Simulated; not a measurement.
```
Sn O
1.0
     4.70345    0.00000    0.00000
     0.00000    5.69517    0.00000
     0.00000    0.00000    5.20433
Sn O
4 8
Cartesian
  2.3517 3.8005 3.9032
  0.0000 4.7423 1.3011
  2.3517 1.8947 1.3011
  0.0000 0.9529 3.9032
  3.4383 3.4451 0.4040
  1.0866 5.0977 4.8003
  3.6169 5.0977 3.0062
  1.2651 3.4451 2.1982
  3.4383 2.2501 3.0062
  1.0866 0.5975 2.1982
  3.6169 0.5975 0.4040
  1.2651 2.2501 4.8003
```

Space group Pbcn; a cell that goes back to a database of computed crystals (as listed there, or changed since), not necessarily the ambient phase.

Method: DFT LDA, scalar-relativistic, plane waves, PAW.

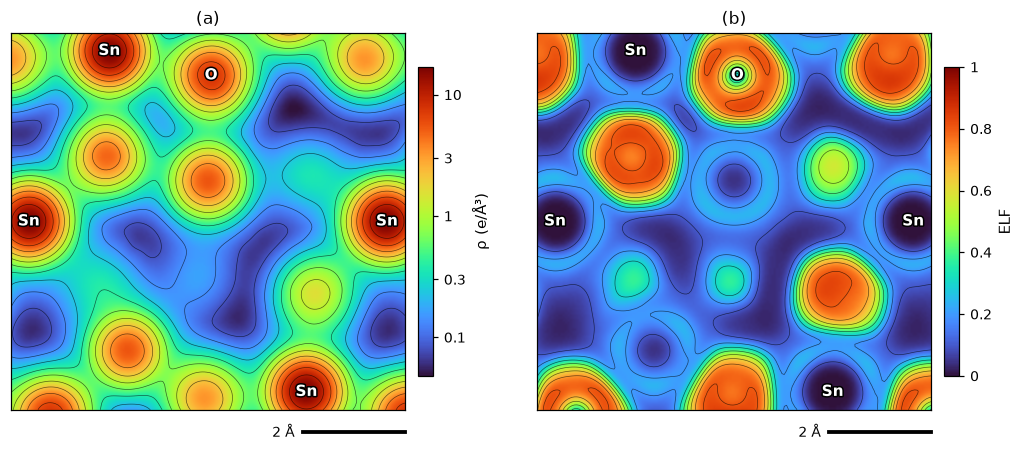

SnO2. (a) valence electron density; (b) electron localisation function on the (111) plane of the conventional cell.

Core electrons are frozen (PAW), and the valence fields are smoothed inside the atomic spheres.

Read the bonding off the picture.

The section cuts through Sn and O sites.
Atoms just off the plane (Sn, 0.5 Å away and O, 0.4 Å away) can leave unmarked features too.
Between the atoms the lowest density in this plane is 0.05 e/Å³.
The ELF also peaks beside O, away from the bonds: lone-pair regions.

Does the calculation make it a metal, or give it a gap?

It is gapped, with a Kohn–Sham gap of 1.5 eV on the k-point mesh (the band edges may lie off the mesh, which would make the gap smaller).

Cost: a run of the LDA cell relaxation behind this (12 atoms in its input) took 2.2 min of wall time on 2 threads of Arm Neoverse V2, with a peak memory of 0.69 GiB. Launch command: `dft run input.yaml --threads 2 --pin off --max-ram 5120MiB --backend cpu --events-out ev --progress --plain --runs-dir out`. The host was shared with other jobs. The program was a development build.
